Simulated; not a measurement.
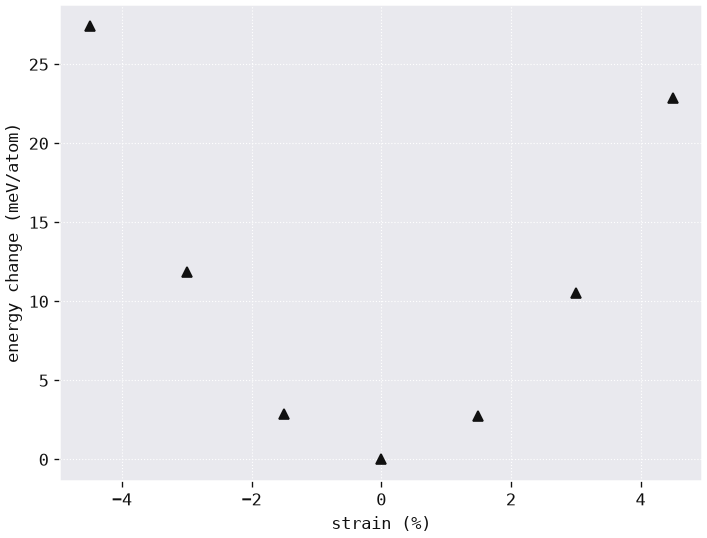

Plotted: energy change against strain.

Calculation: energy, stress and cell of a relaxed crystal along a series of strains, atoms and what the cell freedom names relaxed within the symmetry; stress is positive in compression; plane waves with PAW datasets, Γ-centred k mesh; energies extrapolated to zero smearing. Level: r2SCAN, no spin polarisation.

> For which of these solids was it computed?
A. Ge, P6_3/mmc (No. 194), 22.8 Å³/atom, strain kind clamped c
B. Mo₂N, R-3m (No. 166), 12.0 Å³/atom, strain kind isotropic
C. Ti, P6/mmm (No. 191), 17.0 Å³/atom, strain kind biaxial ab

A, Ge: energy change from 0.00 meV/atom to 27.39 meV/atom. The others give: Ti, energy change from 0.00 meV/atom to 26.96 meV/atom; Mo₂N, energy change from 0 meV/atom to 482 meV/atom.

For Ge, limits of the calculation: a crossing between the sampled k points may be missed; the gap is small or closes, and spin-orbit coupling could change it; narrow smearing for a metal.

For Mo₂N, limits of the calculation: far from the equilibrium volume; given cell holds a small stress on this mesh; no spin polarisation, a magnetic state may lie lower; odd electron count without spin.

For Ti, limits of the calculation: lies under the reference phase in this functional.

Wall time of the runs: r2SCAN single point (3 runs, 3 to 9 atoms), 32 to 71 s each; r2SCAN relaxation (12 runs, 4 to 9 atoms), 69 s to 3.1 min each; r2SCAN cell relaxation (6 runs, 3 atoms), 2.1 to 3 min each. They ran on one thread of various AMD EPYC, Arm Neoverse and Intel Xeon processors. The times give a sense of scale, and aren't a controlled comparison. The hosts were shared with other jobs. The program was a development build.
